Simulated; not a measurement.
## FeS2: single-point calculation

FeS2 (6 atoms in the cell), computed with DFT, PBEsol, plane waves, PAW, no spin polarisation.

The structure derives from a Materials Project entry. Figures and captions count atoms from 1; the log counts them from 0 in places.

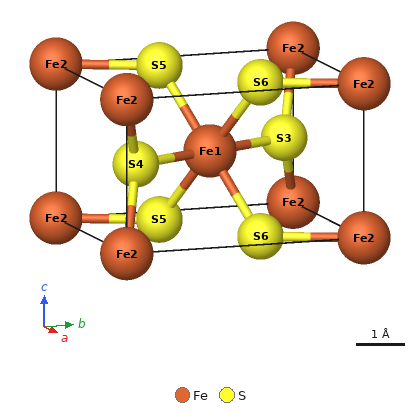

Fig. 1: The structure as given in the input (ball-and-stick view of the cell of the calculation, seen slightly off an axis; atoms are numbered from 1 in the order of the input).

**Input**
```yaml
crystal:
  lattice:
    - [4.3674117449, 0.0, 0.0]
    - [0.0, 5.3331402397, 0.0]
    - [0.0, 0.0, 3.3109760508]
  atoms:
    - { symbol: Fe, position: [0.5, 0.5, 0.5] }
    - { symbol: Fe, position: [0.0, 0.0, 0.0] }
    - { symbol: S, position: [0.2939084392, 0.8743170051, 0.5] }
    - { symbol: S, position: [0.7060915608, 0.1256829949, 0.5] }
    - { symbol: S, position: [0.2060915608, 0.3743170051, 0.0] }
    - { symbol: S, position: [0.7939084392, 0.6256829949, 0.0] }
basis:
  ecutwfc: 420
kpoints:
  mp_grid: { grid: [6, 6, 8] }
hamiltonian:
  xc: pbesol
scf:
  occupations: { method: gaussian, width: 0.02 }
  n_extra_bands: 8
output:
  forces: true
  eigenvalues: true
  stress: true
```

Hardware: 1 thread of Arm Neoverse V1, 24 GiB of memory available, shared host.

Launched with:
```bash
dft run input.yaml --threads 1 --pin off --max-ram 2560MiB --backend cpu --events-out ev --progress --plain --runs-dir out
```

**What the program printed**
```
scf.n_extra_bands = 8 over 28 filled bands (N_el = 56.0): the run solves 36 bands
Engine: dft, aarch64-unknown-linux-gnu
Pseudopotentials: kind: paw
Pseudopotential: Fe, paw, valence charge 16, recommended cutoff 420 eV (normal), Fe.paw
Pseudopotential: S, paw, valence charge 6, recommended cutoff 420 eV (normal), S.paw
Functional definition: PBEsol
  exchange = pbesol_x
  correlation = pbesol_c
Crystal: 6 atoms, lattice volume = 77.119 Å³
Basis set: ecut = 420 eV, 1501 PW (Γ), exchange–correlation on 60×72×48 points (8 copies of the dense FFT grid, shifted against one another)
Bands: 36, of which v1, the nominal top of the filled ones, is band 28 counted from 1 (27 counted from 0)
Symmetry: 8 space group operations
Space group: Pnnm (ITA 58), of the structure as read, at distance tolerance 4.3e-5 Å
k-points: 80 of 288
Non-local potential: Fe, projectors of the file, l = 0: 3, l = 1: 2, l = 2: 3, l = 3: 1
Non-local potential: S, projectors of the file, l = 0: 2, l = 1: 2, l = 2: 2
PAW form: soft (Blöchl's): semilocal exchange-correlation on the pseudo side does not see the compensation charge
PAW frozen core: Fe, regenerated for the run's functional, and the local potential with it (the file was generated under x = pbe(κ = 0.804, μ = 0.2195149727645171), c = pbe(β = 0.06672455060314922))
PAW frozen core: S, regenerated for the run's functional, and the local potential with it (the file was generated under x = pbe(κ = 0.804, μ = 0.2195149727645171), c = pbe(β = 0.06672455060314922))
PAW one-centre angular grid: Fe, 590 points (default); XC on 64 Gauss nodes
PAW one-centre angular grid: S, 110 points (default); XC on 64 Gauss nodes
Initial density: superposition of atomic densities (neutral atoms: chi_scale 0, normalization atom), corrected by the library's trained network
Initial wavefunctions: pseudopotential atomic-orbital guess
Functional: x = pbesol(κ = 0.804, μ = 0.12345679012345678), c = pbesol(β = 0.046)
SCF iter   1: F=—  HF=-12441.581003 eV  |F-HF|=—  |Δ(HF+E_count)|=         —  Δρ=1.16e-2  dr2=5.04e-2  ethr=1.77e-3  ⟨swp⟩=6.5  Hψ=12345  notcnv=0
preconditioner: auto → Resta (q_TF=auto, 2.587 Å⁻¹)  ε∞=10.2  [insulator: Δε(μ)=0.988 eV  Ē_g=8.839 eV  σ=0.020 eV  W_gap=1.00  n_scr=20 (ndim 8)  ℏωp=26.7 eV  f_vac=0.000  D(μ)=0.00/eV (n_scr^D=0)  ε∞_Penn≈10.2]
SCF iter   2: F=—  HF=-12441.567254 eV  |F-HF|=—  |Δ(HF+E_count)|=   1.37e-2  Δρ=5.00e-3  dr2=1.11e-2  ethr=9.00e-5  ⟨swp⟩=2.6  Hψ=5176  notcnv=0  defer=160
SCF iter   3: F=—  HF=-12441.564297 eV  |F-HF|=—  |Δ(HF+E_count)|=   2.96e-3  Δρ=1.08e-3  dr2=8.78e-4  ethr=1.98e-5  ⟨swp⟩=2.0  Hψ=4592  notcnv=0  defer=160
SCF iter   4: F=—  HF=-12441.564132 eV  |F-HF|=—  |Δ(HF+E_count)|=   1.65e-4  Δρ=2.36e-4  dr2=3.60e-5  ethr=1.57e-6  ⟨swp⟩=2.2  Hψ=3845  notcnv=0  defer=160
SCF iter   5: F=—  HF=-12441.564114 eV  |F-HF|=—  |Δ(HF+E_count)|=   1.84e-5  Δρ=4.73e-5  dr2=1.36e-6  ethr=6.43e-8  ⟨swp⟩=2.3  Hψ=4329  notcnv=0  defer=160
SCF iter   6: F=—  HF=-12441.564114 eV  |F-HF|=—  |Δ(HF+E_count)|=   3.55e-7  Δρ=2.45e-5  dr2=4.74e-7  ethr=1.79e-10  ⟨swp⟩=8.5  Hψ=12995  notcnv=0
SCF iter   7: F=-12441.564114 eV  HF=-12441.564114 eV  |F-HF|=1.03e-9  |Δ(HF+E_count)|=   1.14e-8  Δρ=5.52e-6  dr2=1.23e-8  ethr=1.79e-10  ⟨swp⟩=3.0  Hψ=10512  notcnv=0
SCF 1 converged in 7 iterations: F = -12441.564114 eV  dr2 = 1.23e-8
  greatest PAW one-centre occupation: 1.000 electrons in one spin orbital (limit 2), on the Fe atom at site 1 (counted from 0), in its partial waves of l = 0
```

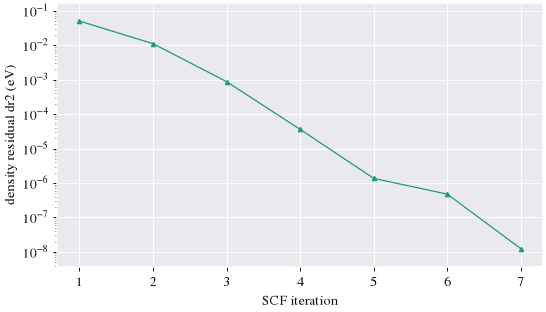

Fig. 2: Convergence of the self-consistent field: density residual dr2 against the SCF iteration. The residual falls at every step.

```
SCF converged after 7 iterations
Free energy (F): -12441.564114 eV
Harris-Foulkes:  -12441.564114 eV  (|F-HF|=1.03e-9)
Internal energy: -12441.564114 eV  (E = F + TS)
E sigma→0 (E₀):  -12441.564114 eV
Fermi energy:    13.874735 eV
--- Per-component energies (eV) ---
  E_band       = -446.537877
  E_kinetic    = 1154.461010
  E_local      = -6047.685845  (includes V_loc(G=0)·N_el)
  E_nonlocal   = 541.766385
  E_hartree    = 2588.182220
  E_xc         = -628.343489
  E_vxc        = -665.455652  (∫ρ·V_xc dr)
  E_paw        = -5001.071179  (= ΣΔE_a)
  E_vpaw       = -605.990365  (= ΣTr[D̂ρ^β])
  E_aug_tail   = 0.001746  (compensation charges beyond the density's cutoff)
  E_ewald      = -5049.481161
  E_core_change = 0.606201  (= ΣΔE_core)
  E_smearing   = -0.000000  (= −TS)
  E_closure    = -0.000000  (closes the sum)
  Σ components = -12441.564114   (vs F -12441.564114, Δ=0.00e0)
--- Forces (eV/Å), atoms counted from 1 ---
  atom   1  Fe     0.00000000     0.00000000     0.00000000
  atom   2  Fe     0.00000000     0.00000000     0.00000000
  atom   3  S      0.00024835     0.00130302     0.00000000
  atom   4  S     -0.00024835    -0.00130302     0.00000000
  atom   5  S     -0.00024835     0.00130302     0.00000000
  atom   6  S      0.00024835    -0.00130302     0.00000000
  max |Σ_I F_I| component: 0.00e0 eV/Å
--- Stress (GPa, compression-positive) ---
        1.320733       0.000000       0.000000
        0.000000       0.550340       0.000000
        0.000000       0.000000       3.499222
  P = ⅓ Tr σ = 1.7901 GPa (17.901 kbar)
--- Band table (eV; the first three rows and the last of 80) ---
  k-point 0: bands = ["-72.9500", "-72.9497", "-39.2908", "-39.2890", "-39.1648", "-39.1647", "-39.1153", "-39.1140", "-3.7566", "-1.1176", "0.6618", "1.5364", "5.3531", "6.9480", "7.6043", "8.2794", "9.0681", "9.2423", "9.3907", "9.5608", "9.8857", "11.7676", "12.0728", "12.1084", "12.3133", "12.4977", "12.5334", "12.8637", "14.5245", "14.9344", "16.2408", "16.7078", "17.0537", "17.3612", "18.6932", "18.9653"]
  k-point 1: bands = ["-72.9499", "-72.9496", "-39.2906", "-39.2889", "-39.1645", "-39.1644", "-39.1176", "-39.1164", "-3.6041", "-1.0920", "0.7370", "1.5495", "5.5256", "6.9848", "7.6719", "7.9713", "8.5256", "9.0313", "9.2907", "9.8577", "9.9833", "10.8576", "11.8129", "12.1011", "12.3830", "12.4330", "13.0459", "13.0769", "14.7624", "14.9933", "16.0657", "16.4855", "16.5271", "17.0024", "19.2780", "19.3377"]
  k-point 2: bands = ["-72.9496", "-72.9494", "-39.2900", "-39.2887", "-39.1638", "-39.1637", "-39.1230", "-39.1222", "-3.1686", "-1.0906", "0.9388", "1.5691", "5.9562", "6.7843", "7.5674", "7.6808", "7.9571", "8.7881", "8.9546", "9.6694", "9.6809", "10.6828", "11.6426", "11.9643", "12.2735", "12.3239", "13.2333", "13.3662", "15.0153", "15.1062", "15.1749", "16.1120", "16.1261", "16.3681", "19.1705", "20.2643"]
  k-point 79: bands = ["-72.9492", "-72.9492", "-39.2889", "-39.2889", "-39.1630", "-39.1630", "-39.1305", "-39.1305", "-1.2375", "-1.2375", "0.6076", "0.6076", "5.7484", "5.7484", "5.9878", "5.9878", "9.3693", "9.3693", "9.7422", "9.7422", "10.6099", "10.6099", "11.8039", "11.8039", "12.6934", "12.6934", "12.9885", "12.9885", "14.9898", "14.9898", "15.6217", "15.6217", "16.1441", "16.1441", "19.9051", "19.9051"]
```

**Key numbers**

```json
{"quantity": "outcome", "value": "converged"}
{"quantity": "space group (tolerance 0.01 Å)", "value": "Pnnm (58)"}
{"quantity": "electrons treated", "value": "56"}
{"quantity": "free energy", "value": "−12441.5641 eV"}
{"quantity": "Fermi energy", "value": "13.875 eV"}
{"quantity": "gap on the k-point mesh", "value": "0.96 eV"}
{"quantity": "pressure", "value": "1.79 GPa"}
{"quantity": "largest force (length of the vector)", "value": "0.001 eV/Å"}
{"quantity": "wall time", "value": "15 s"}
{"quantity": "peak memory", "value": "0.43 GiB"}
```

**Notes**

Settings chosen away from the usual ones: scf.n_extra_bands set to 8.
